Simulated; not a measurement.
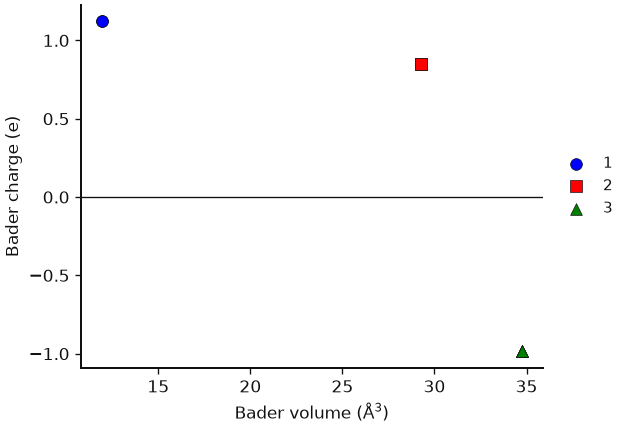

Bader charges of the atoms (positive: electrons lost), against the volumes of their basins.

The material is RbFeS$_{2}$, space group C2/c (No. 15), 8 atoms in the cell, a database entry, rescaled; a = 6.97 Å, b = 6.97 Å, c = 5.50 Å, α = 78.67°, β = 78.67°, γ = 116.73°.

Level of theory: DFT with r2SCAN, PAW plane waves, spin-polarised, 3×3×4 k mesh, 500 eV cutoff, Fermi-Dirac smearing of 0.096 eV.

Which number is which element?

1 is Fe; 2 is Rb; 3 is S. The Bader charges are Fe +1.12 e, Rb +0.85 e and S −0.99 e.

Timing: the run behind this (8 atoms in its input) took 5.1 min of wall time on one thread (processor not recorded). The program was a development build.
